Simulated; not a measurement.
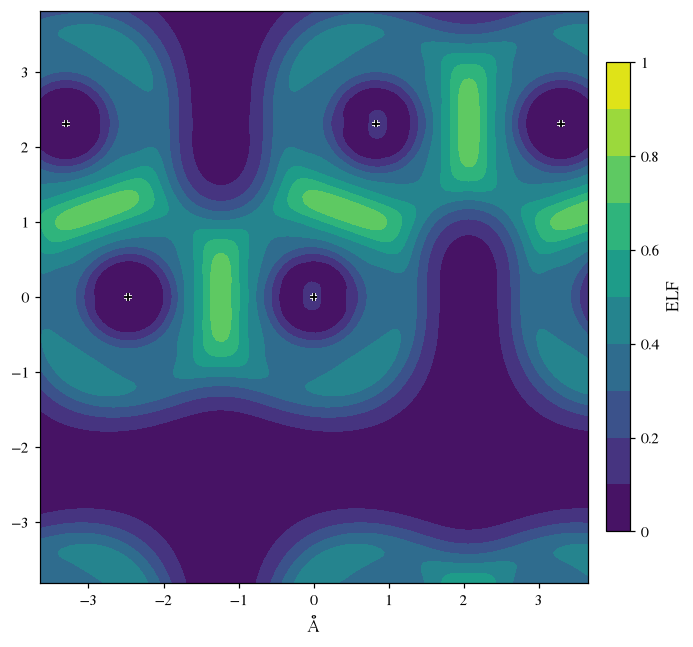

The ELF on a plane through atoms (crosses mark nuclei in the plane).

The calculation used Kohn-Sham DFT of a periodic cell, PBE, built-in PAW.

Candidates:
A. Ge, a = 4.00 Å, b = 4.00 Å, c = 6.60 Å, α = 90.00°, β = 90.00°, γ = 120.00°. Space group P6₃/mmc; a cell that goes back to a database of computed crystals (as listed there, or changed since), not necessarily the ambient phase; computed pressure about 3 GPa in this cell.
B. Sb, a = 3.15 Å, b = 3.15 Å, c = 5.42 Å, α = 90.00°, β = 90.00°, γ = 90.00°. Space group I4/mmm; a cell that goes back to a database of computed crystals (as listed there, or changed since), not necessarily the ambient phase.
C. TiSi, a = 3.80 Å, b = 3.61 Å, c = 4.28 Å, α = 90.00°, β = 90.00°, γ = 90.00°. Space group Amm2; a cell that goes back to a database of computed crystals (as listed there, or changed since), not necessarily the ambient phase.

### Which system is this?

Candidate A: Ge on the (110) plane of the conventional cell, which holds Ge. Ge–Ge (2.45 Å): the ELF peaks at about 0.75 between the atoms (a covalent bond).

Time and hardware: 3 timed runs behind this (PBE single point) needed 3.2 to 3.5 s of wall time each, on 1 to 2 threads of various Arm Neoverse and Intel Xeon processors. The hosts were shared with other jobs. The program was a development build.
